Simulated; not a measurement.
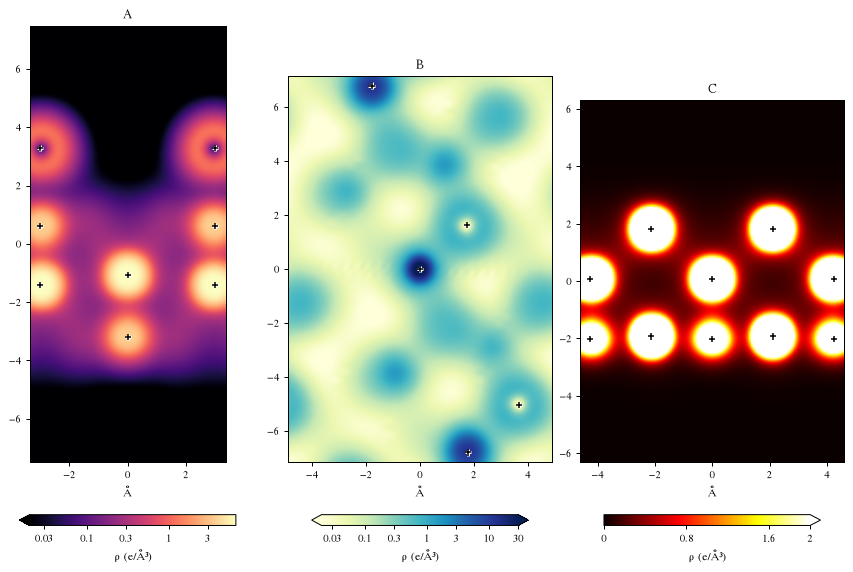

The valence pseudo-density of 3 systems, each on a plane through atoms (crosses mark nuclei in the plane).

All numbers below come from DFT PBE, scalar-relativistic, plane waves, PAW.

System 1: Mo$_{6}$BrN$_{3}$ (slab), the (110) plane of the calculation cell, a cut from vacuum to vacuum. Relaxed with some atoms held in place (force components of up to 1.5 eV/Å remain on those); computed without spin polarisation.

```yaml
crystal:
  lattice:
    - [4.25344, 0.00000, 0.00000]
    - [0.00000, 4.25344, 0.00000]
    - [0.00000, 0.00000, 23.18624]
  atoms:
    - { symbol: Mo, position: [0.00000, 0.50000, 0.36660] }
    - { symbol: N, position: [0.50000, 0.50000, 0.37030] }
    - { symbol: Mo, position: [0.50000, 0.00000, 0.37399] }
    - { symbol: Mo, position: [0.00000, 0.00000, 0.44663] }
    - { symbol: N, position: [0.00000, 0.50000, 0.45329] }
    - { symbol: Mo, position: [0.50000, 0.50000, 0.46172] }
    - { symbol: Mo, position: [0.50000, 0.00000, 0.53497] }
    - { symbol: N, position: [0.00000, 0.00000, 0.53491] }
    - { symbol: Mo, position: [0.00000, 0.50000, 0.54169] }
    - { symbol: Br, position: [0.00000, 0.00000, 0.64950] }
```

System 2: Mo$_{2}$N (slab), the (100) plane of the calculation cell, a cut from vacuum to vacuum. Relaxed with some atoms held in place (force components of up to 1.6 eV/Å remain on those); computed without spin polarisation.

```yaml
crystal:
  lattice:
    - [4.25344, 0.00000, 0.00000]
    - [0.00000, 4.25344, 0.00000]
    - [0.00000, 0.00000, 21.18624]
  atoms:
    - { symbol: Mo, position: [0.00000, 0.50000, 0.40120] }
    - { symbol: N, position: [0.50000, 0.50000, 0.40525] }
    - { symbol: Mo, position: [0.50000, 0.00000, 0.40930] }
    - { symbol: Mo, position: [0.00000, 0.00000, 0.49539] }
    - { symbol: N, position: [0.00000, 0.50000, 0.49491] }
    - { symbol: Mo, position: [0.50000, 0.50000, 0.50425] }
    - { symbol: Mo, position: [0.50000, 0.00000, 0.58679] }
    - { symbol: N, position: [0.00000, 0.00000, 0.59966] }
    - { symbol: Mo, position: [0.00000, 0.50000, 0.58896] }
```

System 3: InGaP$_{2}$, the (11̄0) plane of the calculation cell. Space group R3m; a structure from a database of computed crystals, not necessarily the ambient phase.

**Match each panel to its system.**

Panel A is system 1, Mo$_{6}$BrN$_{3}$: the plane holds N, Mo and Br. Panel B is system 3, InGaP$_{2}$: the plane holds In, Ga and P. Ga–P (2.38 Å): ρ at the midpoint is about 0.53 e/Å³. Panel C is system 2, Mo$_{2}$N: the plane holds N and Mo. Mo–Mo (2.75 Å): the density is about 0.39 e/Å³ at the midpoint.

Wall-clock times: PBE single point (28 atoms), 4.3 s on 4 threads; PBE relaxation (2 runs, 9 to 10 atoms), 1.9 to 3.9 min each on 2 threads. They ran on various AMD EPYC and Arm Neoverse processors. Launch command of the longest: `dft run input.yaml --threads 2 --pin off --max-ram 5120MiB --backend cpu --events-out ev --progress --plain --runs-dir out`. This isn't a like-for-like benchmark. The hosts were shared, so the times are rough. The program was a development build.
